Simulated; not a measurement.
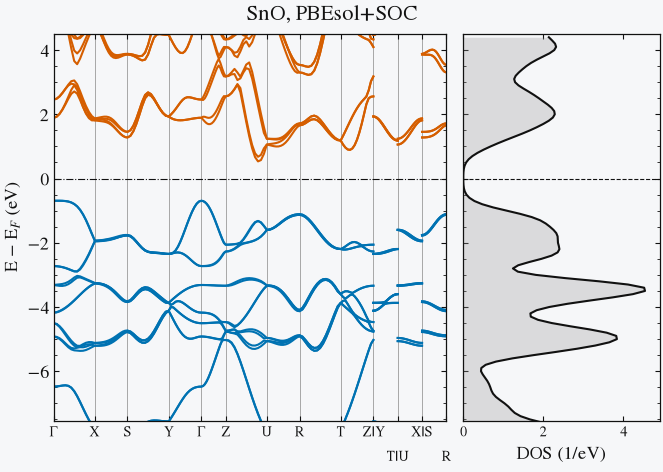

Band structure and density of states. Energies are counted from the Fermi level. The DOS curve is built from the levels of the k mesh with Gaussians 0.55 eV wide, which also blur the band edges; ripples of that width can come from the mesh.

System: SnO, space group Pmn2_1 (No. 31), 4 atoms in the cell.

```cif
data_structure
_symmetry_space_group_name_H-M 'P 1'
_symmetry_Int_Tables_number 1
_cell_length_a 3.3550
_cell_length_b 5.6741
_cell_length_c 4.2220
_cell_angle_alpha 90.000
_cell_angle_beta 90.000
_cell_angle_gamma 90.000
_cell_volume 80.37
loop_
_atom_site_label
_atom_site_type_symbol
_atom_site_fract_x
_atom_site_fract_y
_atom_site_fract_z
_atom_site_occupancy
Sn1 Sn 0.50000 0.76809 0.01314 1
Sn2 Sn 0.00000 0.23191 0.51314 1
O1 O 0.50000 0.10875 0.23686 1
O2 O 0.00000 0.89125 0.73686 1
```

Computed with an electronic-structure code: PBEsol, built-in PAW, spin-orbit coupling, no magnetisation, 8×5×6 k mesh, 420 eV cutoff.

Read off the fundamental gap and say whether it is direct.

Answer. A semiconductor. The gap along this path is 1.23 eV and indirect, from the valence-band top at Γ to the conduction-band bottom between Z and U; the smallest direct gap is 1.85 eV, between Z and U.

How much do the top valence band and the lowest conduction band disperse along the path?

Answer. The top valence band spans 1.7 eV and the lowest conduction band 2.4 eV.

The PAW data sets were made with another functional. LDA, GGA and most meta-GGA functionals understate gaps. The cell is at −3 GPa in this functional. The usual form of SnO is litharge (tetragonal). In reduced coordinates of the cell that was run, X is (−0.5, 0, 0), S is (−0.5, 0, −0.5), Y is (0, 0, −0.5), Z is (0, −0.5, 0), U is (−0.5, −0.5, 0), R is (−0.5, −0.5, −0.5) and T is (0, −0.5, −0.5).

Timing: the PBEsol band structure with spin-orbit coupling behind this (4 atoms in its input) took 99 s (wall time) on 2 threads of Arm Neoverse V2, with a peak memory of 1 GiB. Launch command: `dft run input.yaml --threads 2 --pin off --max-ram 5632MiB --backend cpu --events-out ev --progress --plain --runs-dir out`. The host was shared with other jobs. The program was a development build.
